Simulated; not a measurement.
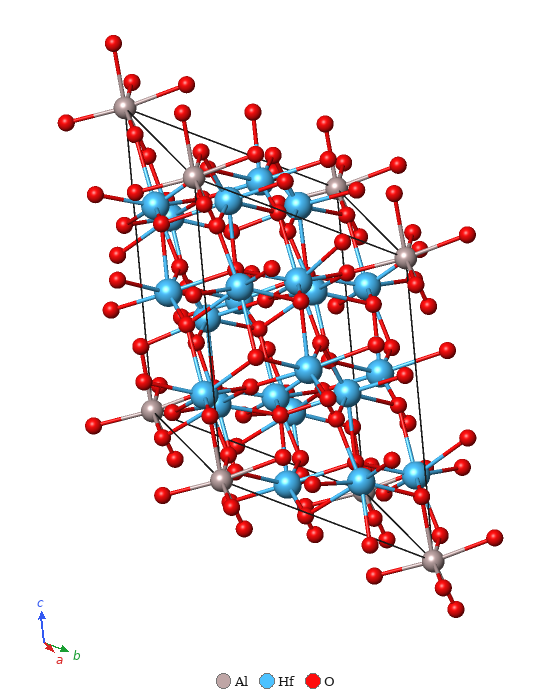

An orthographic ball-and-stick view of the structure, slightly off an axis. The wireframe shows the cell (the run's own, in a reduced setting). Some neighbours outside the box are added.

Bonds shown: Al–O up to 2.43 Å, Hf–O up to 2.62 Å (cut-off distances).

The composition is Hf$_{15}$AlO$_{32}$.

**What is the coordination of Hf?**

Each Hf has seven O. Some metal-metal contacts may not be counted.

**What is Al bonded to?**

Six O in a distorted octahedral arrangement. Some metal-metal contacts may not be counted.

**Describe the bonded network.**

The bonds build a three-dimensional framework.

The structure comes from a structure as deposited in the Crystallography Open Database, repeated into a supercell with a point defect put in. The atoms were relaxed in a fixed cell with DFT, PBE, plane-wave PAW, scalar-relativistic, frozen cores.

Timing: the run behind this (48 atoms in its input) took 36 min on 4 threads of Arm Neoverse N1, with a peak memory of 6.5 GiB. The host was shared, and the program was a development build.
